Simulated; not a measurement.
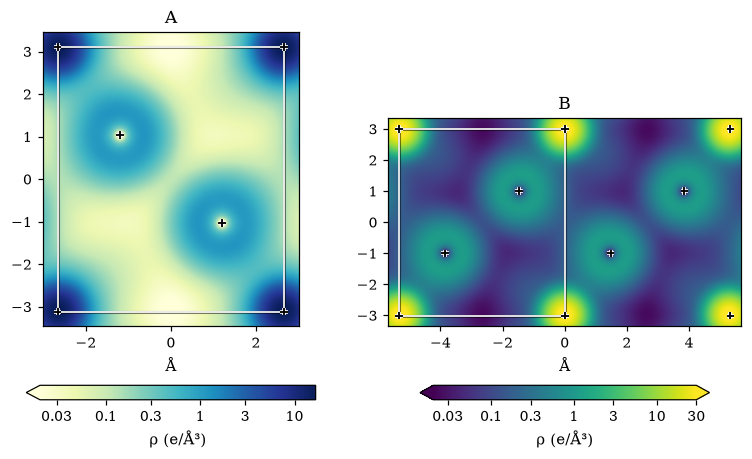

The valence pseudo-density of 2 systems, each on a plane through atoms (crosses mark nuclei in the plane).

Level of theory: DFT PBEsol, scalar-relativistic, plane waves, PAW.

System 1: HfS2, the (110) plane of the conventional cell. Space group P-3m1; a cell that goes back to a database of computed crystals (as listed there, or changed since), not necessarily the ambient phase; computed pressure about 9 GPa in this cell.

System 2: SnS2, the (110) plane of the conventional cell. Space group P-3m1; computed pressure about 6 GPa in this cell.

```xyz
3
Lattice="3.5913 0.0000 0.0000 -1.7957 3.1102 0.0000 0.0000 0.0000 5.3296" Properties=species:S:1:pos:R:3 pbc="T T T"
Sn    0.0000    0.0000    0.0000
S     1.7957    1.0367    1.4717
S     0.0000    2.0735    3.8579
```

> Match each panel to its system.

Panel A is system 2, SnS2: the plane holds Sn and S. Sn–S (2.54 Å): the density is about 0.47 e/Å³ at the midpoint. Panel B is system 1, HfS2: the plane holds Hf and S. Hf–S (2.49 Å): ρ at the midpoint is about 0.5 e/Å³.

Of two timed runs behind this (PBEsol cell relaxation; inputs of 3 atoms), the shorter needed 73 s of wall time and the longer 95 s, on one thread of Intel Xeon at 2.7 GHz. The hosts were shared with other jobs. The program was a development build.
